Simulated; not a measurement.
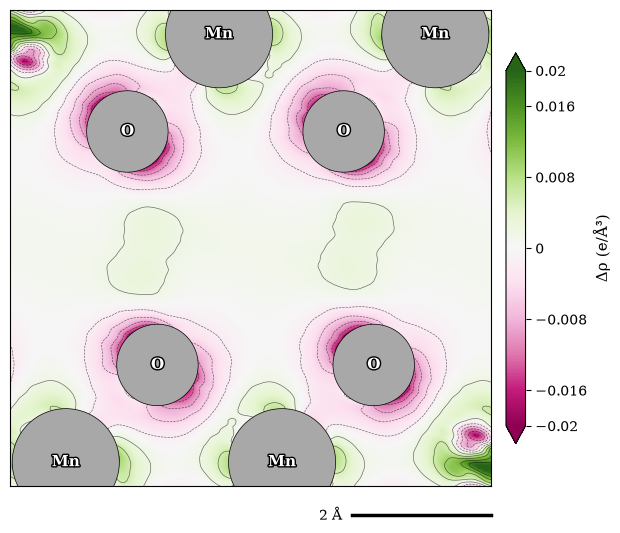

Mn₃O₄. Difference of the valence pseudo-densities of two functionals at the same geometry, on the (11̄0) plane of the calculation cell: one of PBE and PBE+U less the other.

Both computed with an electronic-structure code (plane waves, PAW), on the same k-point mesh. Grey discs cover the atomic cores.

```cif
data_structure
_symmetry_space_group_name_H-M 'P 1'
_symmetry_Int_Tables_number 1
_cell_length_a 6.2374
_cell_length_b 6.2374
_cell_length_c 6.2374
_cell_angle_alpha 124.951
_cell_angle_beta 124.951
_cell_angle_gamma 81.620
_cell_volume 156.90
loop_
_atom_site_label
_atom_site_type_symbol
_atom_site_fract_x
_atom_site_fract_y
_atom_site_fract_z
_atom_site_occupancy
Mn1 Mn 0.00000 0.00000 0.00000 1
Mn2 Mn 0.75000 0.25000 0.50000 1
Mn3 Mn 0.87500 0.62500 0.25000 1
Mn4 Mn 0.37500 0.62500 0.25000 1
Mn5 Mn 0.37500 0.62500 0.75000 1
Mn6 Mn 0.37500 0.12500 0.75000 1
O1 O 0.60610 0.38390 0.22220 1
O2 O 0.13390 0.41170 0.27780 1
O3 O 0.16170 0.38390 0.77780 1
O4 O 0.13390 0.85610 0.72220 1
O5 O 0.14390 0.86610 0.27780 1
O6 O 0.61610 0.39390 0.77780 1
O7 O 0.58830 0.86610 0.72220 1
O8 O 0.61610 0.83830 0.22220 1
```

### Which was subtracted from which, and what does the map show?

It is PBE less PBE+U. Against PBE+U, PBE gives less density around O (−0.005 e/Å³ on average at 0.7 Å from the nucleus).

Wall-clock times with 14 atoms in the input: PBE+U single point, 24 s; PBE single point, 26 s. They ran on 8 threads of Arm Neoverse V1. Launch command: `dft run input.yaml --threads 8 --pin off --max-ram 16384MiB --backend cpu --events-out ev --progress --plain --runs-dir out`. The times give a sense of scale, and aren't a controlled comparison. The hosts were shared with other jobs. The program was a development build.
